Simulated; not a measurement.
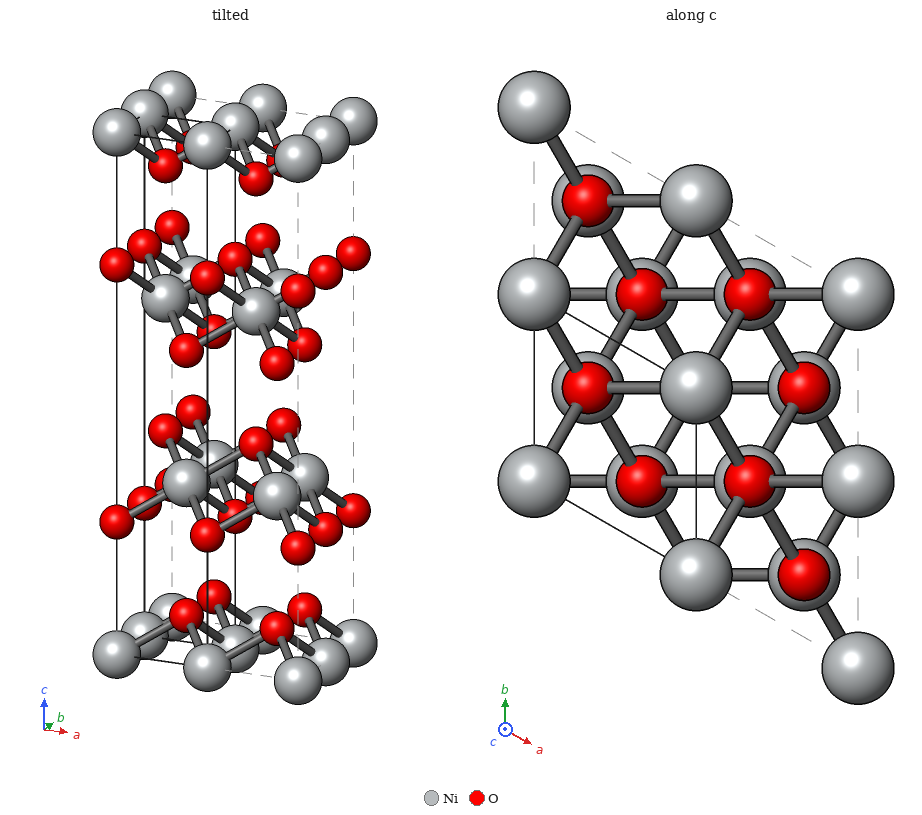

Shown here is a ball-and-stick view of the crystal, taken slightly off an axis and along the c axis. The conventional unit cell (solid box) is repeated to 2×2×1 cells. Cell: a = 2.763 Å, b = 2.763 Å, c = 11.807 Å, α = 90.00°, β = 90.00°, γ = 120.00°.

What structure is drawn here?

- It has the composition NiO₂.
- Space group R-3m (No. 166), lattice rhombohedral (trigonal R).
- The prototype is cadmium chloride (CdCl₂) type.
- Cell content 3 Ni, 6 O; Z = 3.
- The coordination shell of Ni holds six O in a distorted octahedral arrangement at about 1.9 Å. O bonds to three Ni in a trigonal pyramidal arrangement at about 1.9 Å.
- The contacts within bonding distance build NiO2 layers parallel to (001).

Origin of the cell: a structure as deposited in the Crystallography Open Database. Earlier steps of the study may have refined or changed the cell and positions. It went into a calculation with the program.

At this level of theory the cell isn't at rest (compressed, at 15 GPa), so its distances can differ from those at equilibrium, the more so the softer the solid.

Timing: the run behind this (3 atoms in its input, 2 SCF iterations) needed 21 s on one thread (processor not recorded). The command was `dft run input.yaml --threads 1 --pin off --max-ram 1331MiB --backend cpu --events-out ev --progress --plain --runs-dir out`. The program was a development build.
